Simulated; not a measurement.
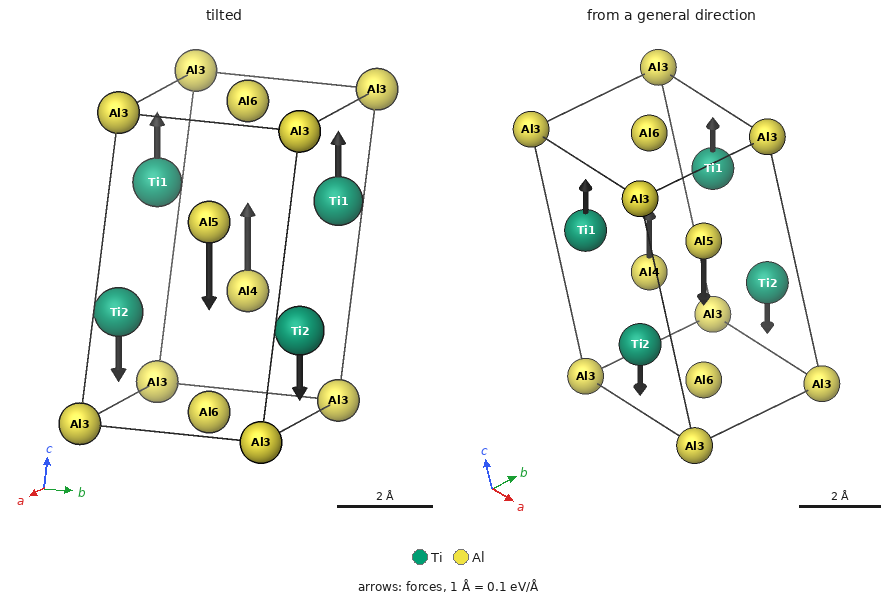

Structure drawing (spheres-only), viewed slightly off an axis and from a general direction. The cell (the run's own, in a reduced setting) is drawn as a box. The arrows are the computed forces on the atoms.

System: TiAl₂. Method used: DFT r2SCAN, scalar-relativistic, plane waves, PAW. It ran with plane waves up to 500 eV, k-points about 0.12 Å⁻¹ apart, Gaussian smearing of 0.15 eV, no spin polarisation.

**Judging by the arrows, is the geometry relaxed?**

No. The atoms still feel forces of up to about 0.15 eV/Å, above a usual threshold of 0.01 to 0.03 eV/Å.

**Which atom has the biggest force on it?**

Al4 and Al5, about 0.15 eV/Å.

Its origin is a structure as deposited in the Crystallography Open Database. The cell was then strained or its atoms displaced on purpose. An electronic-structure calculation with the program was run on it.

Time and hardware: the r2SCAN single point behind this (6 atoms in its input) needed 61 s on 2 threads of virtual AMD Turin (Zen 5), with a peak memory of 1.4 GiB. The host was shared, so the time is rough. The program was a development build.
